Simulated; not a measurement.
Run report: Sn, geometry relaxation

System: Sn (2 atoms in the cell).
Method: DFT PBE, scalar-relativistic, plane waves, PAW, no spin polarisation.

The structure derives from an entry of the Crystallography Open Database. Figures and captions count atoms from 1; the log counts them from 0 in places.

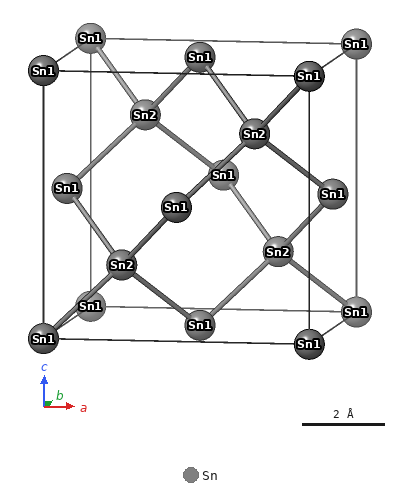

**Figure 1.** The starting structure (ball-and-stick view of the cell 4 times as large as that of the calculation, set on its symmetry axes, seen slightly off an axis; atoms are numbered from 1 in the order of the input). An atom can appear more than once, as a periodic image.

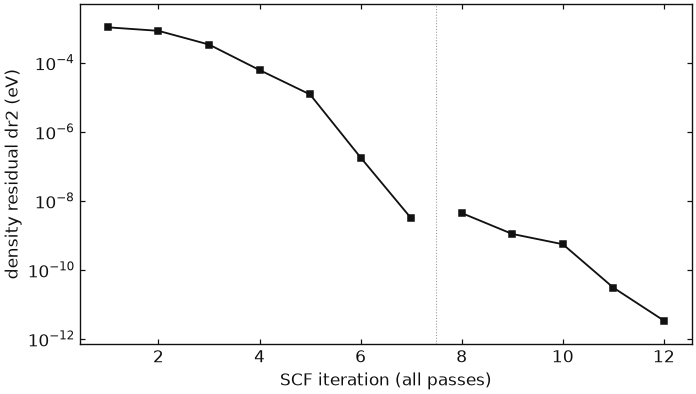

**Figure 2.** Convergence of the self-consistent field: density residual dr2 against the SCF iteration. The dotted lines part the SCF passes of the relaxation: geometry steps, rejected trials and re-solves on a re-selected basis. The passes take 7 and 5 iterations.

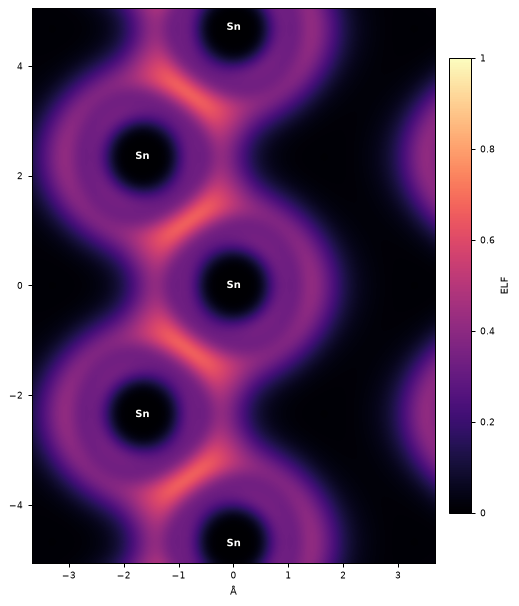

**Figure 3.** ELF on the (011) plane of the conventional cell. The section cuts through Sn sites. Sn–Sn (2.88 Å): the ELF peaks at about 0.65 between the atoms. The plotted fields are those of the smooth pseudo-waves, so they aren't physical inside the PAW spheres.

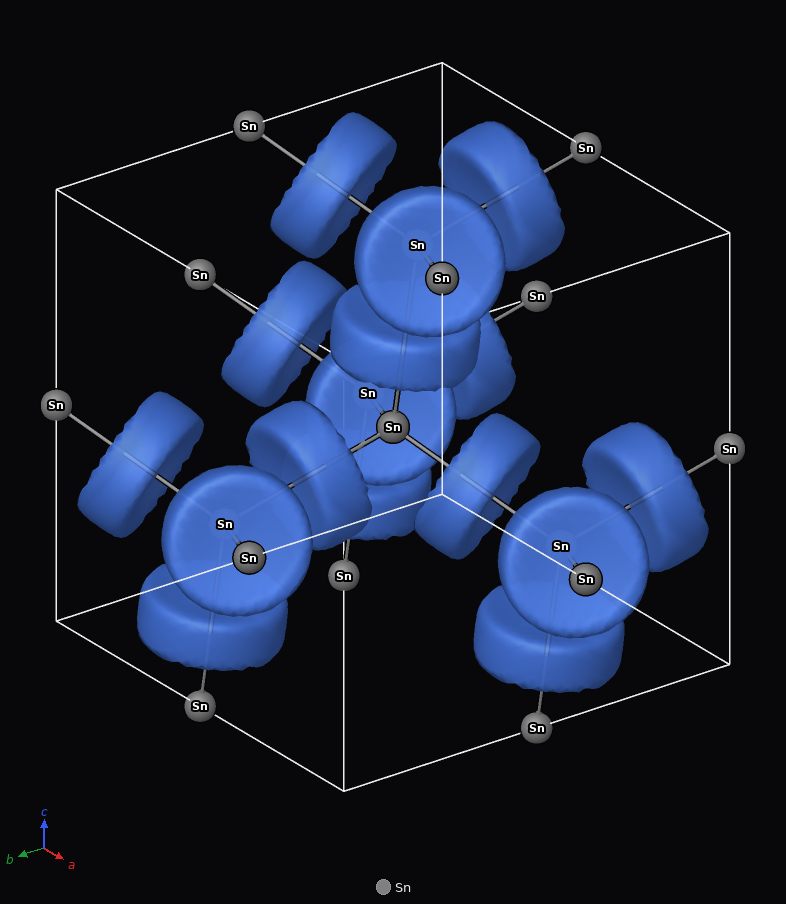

**Figure 4.** Isosurface of the ELF at 0.45 (blue), seen at an oblique angle. Only the valence region is drawn (cores and ρ < 0.01 e/Å³ removed). Sticks mark near contacts. The outline is the cell set on symmetry axes. Along the contacts the grid gives the following. Sn–Sn (2.88 Å): the ELF peaks at about 0.65 between the atoms.

The input that produced these results follows, with the program's output.

## The input
```yaml
crystal:
  lattice:
    - [0.0, 3.3273247529, 3.3273247529]
    - [3.3273247529, 0.0, 3.3273247529]
    - [3.3273247529, 3.3273247529, 0.0]
  atoms:
    - { symbol: Sn, position: [0.0, 0.0, 0.0] }
    - { symbol: Sn, position: [0.25, 0.25, 0.25] }
basis:
  ecutwfc: 420
kpoints:
  mp_grid: { grid: [12, 12, 12] }
hamiltonian:
  xc: pbe
scf:
  occupations: { method: gaussian, width: 0.1 }
output:
  forces: true
  stress: true
  eigenvalues: true
  write_density: true
  write_potential: true
  elf: true
  volumetric_format: npy
relax:
  adjacent_minimum: "off"
  f_tol: 0.005
  max_steps: 80
  cell: { stress_tol: 0.05 }
```

Command:
```bash
dft run input.yaml --threads 4 --pin off --max-ram 11264MiB --backend cpu --events-out ev --progress --plain --runs-dir out
```

## The program's output
```
Engine: dft, x86_64-unknown-linux-gnu
Pseudopotentials: kind: paw
Pseudopotential: Sn, paw, valence charge 14, recommended cutoff 420 eV (normal), Sn.paw
Functional definition: PBE
  parameter kappa = 0.804
  parameter beta = 0.06672455060314922
  exchange = pbe_x(kappa = kappa, mu = beta*pi^2/3)
  correlation = pbe_c(beta = beta)
Crystal: 2 atoms, lattice volume = 73.674 Å³
Basis set: ecut = 420 eV, 1459 PW (Γ), exchange–correlation on 64×64×64 points (8 copies of the dense FFT grid, shifted against one another)
Bands: 18, of which v1, the nominal top of the filled ones, is band 14 counted from 1 (13 counted from 0)
Symmetry: 48 space group operations
Space group: Fd-3m (ITA 227), of the structure as read, at distance tolerance 4.2e-5 Å
k-points: 72 of 1728
Non-local potential: Sn, projectors of the file, l = 0: 2, l = 1: 2, l = 2: 2, l = 3: 2
PAW form: soft (Blöchl's): semilocal exchange-correlation on the pseudo side does not see the compensation charge
PAW one-centre angular grid: Sn, 590 points (default); XC on 64 Gauss nodes
Initial density: superposition of atomic densities (neutral atoms: chi_scale 0, normalization atom), corrected by the library's trained network
Initial wavefunctions: pseudopotential atomic-orbital guess
Functional: x = pbe(κ = 0.804, μ = 0.2195149727645171), c = pbe(β = 0.06672455060314922)
SCF iter   1: F=—  HF=-12048.426147 eV  |F-HF|=—  |Δ(HF+E_count)|=         —  Δρ=8.45e-4  dr2=1.05e-3  ethr=1.77e-3  ⟨swp⟩=5.9  Hψ=6709  notcnv=0
preconditioner: auto → Kerker (q_TF=auto, 2.322 Å⁻¹)  [metal: Δε(μ)=0.064 eV  Ē_g=19.870 eV  σ=0.100 eV  W_gap=0.34  n_scr=14 (ndim 8)  ℏωp=22.9 eV  f_vac=0.121  D(μ)=0.26/eV (n_scr^D=0)]
SCF iter   2: F=—  HF=-12048.425113 eV  |F-HF|=—  |Δ(HF+E_count)|=   1.03e-3  Δρ=6.43e-4  dr2=8.31e-4  ethr=3.75e-6  ⟨swp⟩=2.1  Hψ=2813  notcnv=0
SCF iter   3: F=—  HF=-12048.425193 eV  |F-HF|=—  |Δ(HF+E_count)|=   8.02e-5  Δρ=3.82e-4  dr2=3.33e-4  ethr=2.97e-6  ⟨swp⟩=2.7  Hψ=2346  notcnv=0
SCF iter   4: F=—  HF=-12048.425336 eV  |F-HF|=—  |Δ(HF+E_count)|=   1.43e-4  Δρ=2.71e-4  dr2=6.07e-5  ethr=1.19e-6  ⟨swp⟩=3.0  Hψ=2310  notcnv=0
SCF iter   5: F=—  HF=-12048.425380 eV  |F-HF|=—  |Δ(HF+E_count)|=   4.43e-5  Δρ=1.44e-4  dr2=1.19e-5  ethr=2.17e-7  ⟨swp⟩=2.0  Hψ=1586  notcnv=0
SCF iter   6: F=—  HF=-12048.425379 eV  |F-HF|=—  |Δ(HF+E_count)|=   1.54e-6  Δρ=1.59e-5  dr2=1.77e-7  ethr=4.25e-8  ⟨swp⟩=2.0  Hψ=2303  notcnv=0
SCF iter   7: F=-12048.425379 eV  HF=-12048.425379 eV  |F-HF|=1.22e-8  |Δ(HF+E_count)|=   1.74e-7  Δρ=2.54e-6  dr2=3.07e-9  ethr=3.57e-10  ⟨swp⟩=10.4  Hψ=9860  notcnv=0
SCF 1 converged in 7 iterations: F = -12048.425379 eV  dr2 = 3.07e-9
  greatest PAW one-centre occupation: 0.990 electrons in one spin orbital (limit 2), on the Sn atom at site 1 (counted from 0), in its partial waves of l = 2
relax step   1: F+E_penalty+E_count = -12048.42537873 eV  Δ(F+E_penalty+E_count) = +0.000e0 eV  max|allowed force component| = 6.939e-18 eV/Å  Δτ_max = 0.0000 Å  P = +0.015 GPa  Ω = 73.674 Å³  (7 SCF iters, dr2 threshold 1.00e-7 eV, accepted)
Initial density: handed on by an earlier stage of this run
Initial wavefunctions: pseudopotential atomic-orbital guess (no wavefunctions were taken with the density)
iter 1 solved again at ethr=3.31e-7 eV; its pass at ethr=3.10e-3 eV (dr2=9.26e-5 eV) is discarded
SCF iter   1: F=—  HF=-12048.425381 eV  |F-HF|=—  |Δ(HF+E_count)|=         —  Δρ=3.22e-6  dr2=4.35e-9  ethr=3.31e-7  ⟨swp⟩=2.8  Hψ=9728  notcnv=0
eigensolver tolerance schedule: the retry pair's looser diagonalisation over-reported the residual by 21293.98 of it (diagonalisation noise at an unbounded share of the residual, at the tolerance the schedule requests for it); recorded, not acted on — ethr = c·dr2/N_el stays at c = 1.0e-1
preconditioner: auto → Kerker (q_TF=auto, 2.322 Å⁻¹)  [metal: Δε(μ)=0.062 eV  Ē_g=19.892 eV  σ=0.100 eV  W_gap=0.33  n_scr=14 (ndim 8)  ℏωp=22.9 eV  f_vac=0.111  D(μ)=0.26/eV (n_scr^D=0)]
SCF iter   2: F=—  HF=-12048.425379 eV  |F-HF|=—  |Δ(HF+E_count)|=   2.05e-6  Δρ=1.35e-6  dr2=1.08e-9  ethr=1.55e-11  ⟨swp⟩=3.7  Hψ=3382  notcnv=0
SCF iter   3: F=—  HF=-12048.425379 eV  |F-HF|=—  |Δ(HF+E_count)|=   3.87e-9  Δρ=9.28e-7  dr2=5.44e-10  ethr=3.85e-12  ⟨swp⟩=2.0  Hψ=1581  notcnv=0
SCF iter   4: F=—  HF=-12048.425379 eV  |F-HF|=—  |Δ(HF+E_count)|=   4.15e-9  Δρ=1.96e-7  dr2=3.00e-11  ethr=1.94e-12  ⟨swp⟩=2.4  Hψ=1974  notcnv=0
SCF iter   5: F=-12048.425379 eV  HF=-12048.425379 eV  |F-HF|=3.64e-12  |Δ(HF+E_count)|=  5.82e-11  Δρ=5.53e-8  dr2=3.32e-12  ethr=1.00e-12  ⟨swp⟩=6.8  Hψ=6533  notcnv=0
SCF 2 converged in 5 iterations: F = -12048.425379 eV  dr2 = 3.32e-12
relax step   2: F+E_penalty+E_count = -12048.42537874 eV  Δ(F+E_penalty+E_count) = -2.899e-9 eV  max|allowed force component| = 4.626e-18 eV/Å  Δτ_max = 0.0000 Å  P = +0.015 GPa  Ω = 73.674 Å³  stress off target by 1.52e-2 GPa  SCF on the basis re-selected at this cell (its energy is not comparable with the rows above)  (5 SCF iters)
basis re-selected at this cell: Δ(F+E_penalty+E_count) = -2.899e-9 eV, ΔP = +0.000 GPa vs the last step (what re-selecting the basis moved, of the pressure what is left beyond the Pulay correction that the steps carried, after the strain that the cell walked since its last selection, with what the two solves' SCF thresholds leave and, on support functions, any second-order correction that the steps lacked; it is no measure of the basis error at this ecutwfc). This SCF's stress stands 1.52e-2 GPa from its target on what of the cell is left free (relax.cell.stress_tol is 5.00e-2 GPa) and its largest allowed force component is 4.63e-18 eV/Å (relax.f_tol is 5.00e-3 eV/Å): within both
SCF converged after 5 iterations
Free energy (F): -12048.425379 eV
Harris-Foulkes:  -12048.425379 eV  (|F-HF|=3.64e-12)
Internal energy: -12048.424081 eV  (E = F + TS)
E sigma→0 (E₀):  -12048.424730 eV
Entropy (-TS):   -0.001298 eV (-0.649 meV/atom)
Fermi energy:    6.884237 eV
--- Per-component energies (eV) ---
  E_band       = -270.128626
  E_kinetic    = 373.002976
  E_local      = -2393.904310  (includes V_loc(G=0)·N_el)
  E_nonlocal   = -64.173558
  E_hartree    = 1359.978582
  E_xc         = -763.492785
  E_vxc        = -190.164135  (∫ρ·V_xc dr)
  E_paw        = -8275.218120  (= ΣΔE_a)
  E_vpaw       = -714.846778  (= ΣTr[D̂ρ^β])
  E_aug_tail   = -0.000001  (compensation charges beyond the density's cutoff)
  E_ewald      = -2284.616865
  E_smearing   = -0.001298  (= −TS)
  E_closure    = 0.000000  (closes the sum)
  Σ components = -12048.425379   (vs F -12048.425379, Δ=0.00e0)
--- Forces (eV/Å), atoms counted from 1 ---
  atom   1  Sn     0.00000000     0.00000000     0.00000000
  atom   2  Sn     0.00000000     0.00000000     0.00000000
  max |Σ_I F_I| component: 5.55e-17 eV/Å
--- Stress (GPa, compression-positive) ---
        0.015188      -0.000000       0.000000
       -0.000000       0.015188       0.000000
        0.000000       0.000000       0.015188
  P = ⅓ Tr σ = 0.0152 GPa (0.152 kbar)
--- Band table (eV; the first three rows and the last of 72) ---
  k-point 0: bands = ["-14.6451", "-14.6451", "-14.6451", "-14.5954", "-14.5954", "-14.3422", "-14.3422", "-14.3422", "-14.3408", "-14.3408", "-3.2141", "5.7617", "6.9938", "6.9938", "6.9938", "9.0553", "9.0553", "9.0553"]
  k-point 1: bands = ["-14.6495", "-14.6495", "-14.6436", "-14.5893", "-14.5893", "-14.3560", "-14.3560", "-14.3440", "-14.3281", "-14.3281", "-3.1518", "5.1125", "6.8690", "6.8690", "7.2569", "9.2186", "9.2186", "9.2971"]
  k-point 2: bands = ["-14.6581", "-14.6581", "-14.6396", "-14.5765", "-14.5765", "-14.3700", "-14.3700", "-14.3489", "-14.3167", "-14.3167", "-2.9680", "4.0200", "6.5978", "6.5978", "7.2912", "9.5725", "9.5725", "10.0639"]
  k-point 71: bands = ["-14.7012", "-14.7012", "-14.5285", "-14.5285", "-14.4731", "-14.4731", "-14.4377", "-14.4377", "-14.2684", "-14.2684", "-0.3163", "-0.3163", "4.1700", "4.1700", "10.1108", "10.1108", "10.9158", "10.9158"]
--- Relaxed structure (1 steps of the walk, 1 accepted, 1 SCFs on fresh bases) ---
  F+E_penalty+E_count = -12048.42537874 eV   max|allowed force component| = 4.626e-18 eV/Å   (the final SCF, on the basis selected at the relaxed cell)
  cell:  # Å, volume = 73.6742 Å³
    - [0.0, 3.3273247529, 3.3273247529]
    - [3.3273247529, 0.0, 3.3273247529]
    - [3.3273247529, 3.3273247529, 0.0]
  atoms:
    - { symbol: Sn, position: [0.0, 0.0, 0.0] }
    - { symbol: Sn, position: [0.25, 0.25, 0.25] }
```

## Trajectory as extended XYZ (Å, eV, eV/Å), 2 frames, from step=1 to step=2
```
2
Lattice="0.0000 3.3273 3.3273 3.3273 0.0000 3.3273 3.3273 3.3273 0.0000" Properties=species:S:1:pos:R:3:forces:R:3 step=1 energy=-12048.42538 pressure_GPa=0.02
Sn    0.0000    0.0000    0.0000    0.0000   0.0000   0.0000
Sn    1.6637    1.6637    1.6637    0.0000   0.0000   0.0000
2
Lattice="0.0000 3.3273 3.3273 3.3273 0.0000 3.3273 3.3273 3.3273 0.0000" Properties=species:S:1:pos:R:3:forces:R:3 step=2 energy=-12048.42538 pressure_GPa=0.02
Sn    0.0000    0.0000    0.0000    0.0000   0.0000   0.0000
Sn    1.6637    1.6637    1.6637    0.0000   0.0000   0.0000
```

## Summary

```csv
quantity,value
outcome,converged
space group (tolerance 0.01 Å),Fd-3m (227)
electrons treated,28
free energy,−12048.4254 eV
Fermi energy,6.884 eV
gap on the k-point mesh,none (metallic)
pressure,0.02 GPa
final volume,73.67 Å³
largest force (length of the vector) at the end,under 0.001 eV/Å
final cell,"a = 4.706 Å, b = 4.706 Å, c = 4.706 Å, α = 60.00°, β = 60.00°, γ = 60.00°"
hardware,"4 threads of Intel Xeon @ 2.90GHz (Ice Lake), 192 GiB of memory available, shared host"
wall time,3.3 s (CPU time 11 s)
peak memory,0.48 GiB
```
